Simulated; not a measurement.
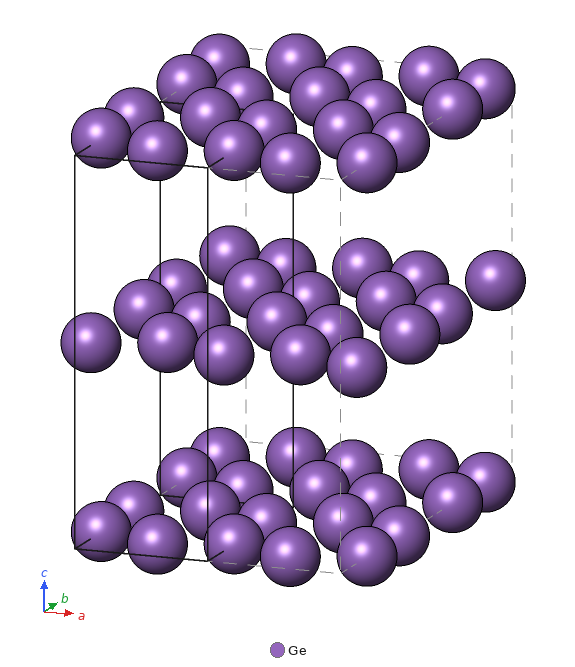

A spheres-only rendering, viewed slightly off an axis. The picture spans 2×2×1 cells, one drawn cell (a repeat of the simulation cell) being drawn with solid lines.

Ge, a = 3.32 Å, b = 5.55 Å, c = 9.44 Å, α = 90.00°, β = 90.00°, γ = 90.00°.

Results below were computed with DFT PBEsol, scalar-relativistic, plane waves, PAW; the settings were cutoff 420 eV, k-points about 0.16 Å⁻¹ apart, Gaussian smearing of 0.1 eV, no spin polarisation.

Predict the gap.

Answer. No gap: in this calculation bands cross the Fermi level.

How far is the cell from zero pressure?

Answer. The computed pressure is 98.5 GPa (compressed: it would expand). The stress isn't hydrostatic: its largest component is 211.4 GPa in size.

The model was built from a structure listed in the Materials Project, with elements exchanged, so it need not be a known form of the compound. The cell was then strained or its atoms displaced on purpose. An electronic-structure calculation with the program was run on it.

At this level of theory the cell isn't at rest (compressed, at 98 GPa and forces up to 9.7 eV/Å), so its distances can differ from those at equilibrium, the more so the softer the solid.

Run time: the PBEsol single point behind this (4 atoms in its input) took 54 s on one thread (processor not recorded). The program was a development build.
